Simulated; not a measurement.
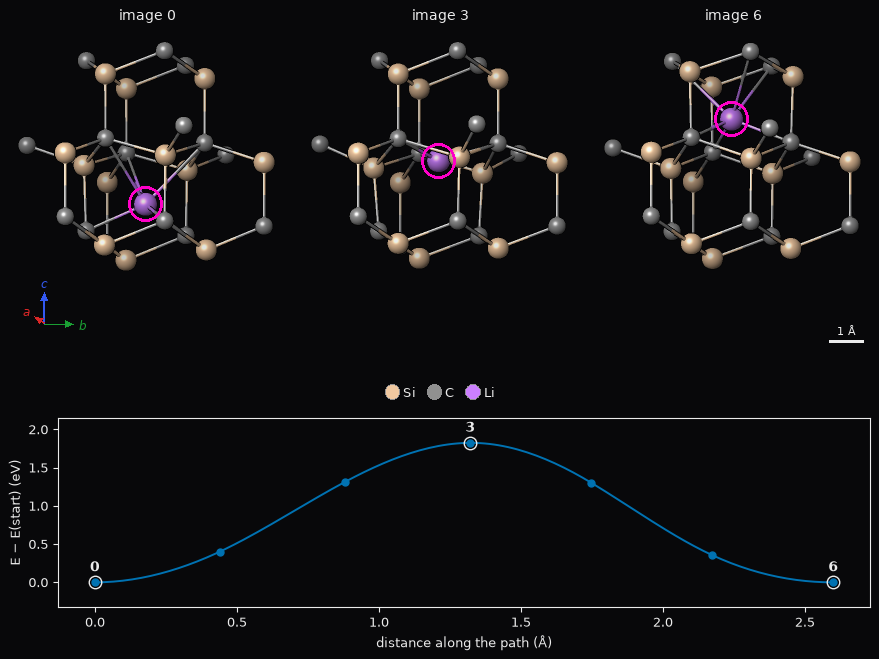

NEB run on a defect cell of composition LiSi16C16 (33 atoms in the cell). Images are numbered from 0 (start) to 6 (end). A ball-and-stick model of the atoms within 4.3 Å of the middle of the path, seen from a free direction. The moving atom is ringed, with any periodic copies. Bonds to atoms that aren't drawn are left out.

Level of theory: DFT PBE, scalar-relativistic, plane waves, PAW. Run with plane-wave cutoff 420 eV; k-point mesh 2 × 2 × 2; Gaussian smearing 0.02 eV; 5 movable images; climbing image.

> Read off the barrier and say what moves.

The two ends have the same energy, and the highest point, image 3, lies 1.82 eV above the start. The Li atom travels furthest, 2.54 Å from end to end, along +c, on a straight line. At the highest image its nearest neighbour (C) is 1.85 Å away, against 1.94 Å at the start, and the surrounding atoms stand up to 0.12 Å off the mean of their end positions. The band is converged.

Limits of the set-up: the k-point mesh may be coarse for a cell with partly filled bands; the periodic images lie only 6.2 Å apart, so the values are limited by the cell's size.

A run of the PBE path search behind this (33 atoms in its input) took 1.9 min of wall time on 4 threads of AMD EPYC 7B13 (Zen 3), with a peak memory of 2.1 GiB. Command: `dft run input.yaml --threads 4 --pin off --max-ram 8192MiB --backend cpu --events-out ev --progress --plain --runs-dir out`. The host was shared, and the program was a development build.
